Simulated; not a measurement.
The coordinates of a crystal:

```
Ti
1.0
     3.33581    0.00000    0.00000
     0.00000    3.33581    0.00000
     0.00000    0.00000    3.33581
Ti
2
Direct
  0.00000 0.00000 0.00000
  0.50000 0.50000 0.50000
```

Question: What crystal do these data define?

Answer: The element is titanium. The atoms follow space group Im-3m (No. 229); the Bravais lattice is body-centred cubic. It belongs to the family called body-centred cubic (W type). The cell holds two atoms. Ti is coordinated by eight Ti in a cubic arrangement at 2.89 Å. Not all metal-metal contacts are counted. The bonds build a three-dimensional framework.

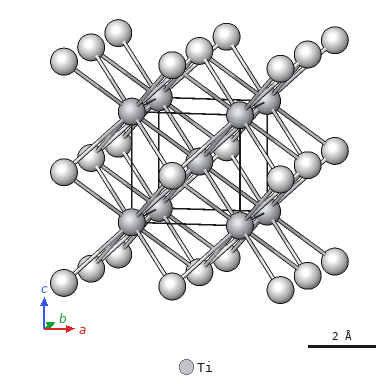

The image is a ball-and-stick drawing of a crystal, viewed slightly off an axis. The conventional unit cell is outlined; an atom on or near a face, edge or corner is repeated at each equivalent position. Periodic images bonded to atoms of the box are shown as well, in fainter colours. Colours: titanium light grey.

The structure comes from a measured structure from the Crystallography Open Database. The cell was then strained or its atoms displaced on purpose. The program was used for an electronic-structure calculation on it.

At this level of theory the cell isn't at rest (stretched, at -7 GPa), so its distances can differ from those at equilibrium, the more so the softer the solid.

Run time: a run of the calculation behind this took 4 s of wall time on one thread of Arm Neoverse V1, with a peak memory of 0.3 GiB. Command: `dft run input.yaml --threads 1 --pin off --max-ram 3072MiB --backend cpu --events-out ev --progress --plain --runs-dir out`. The host was shared, and the program was a development build.
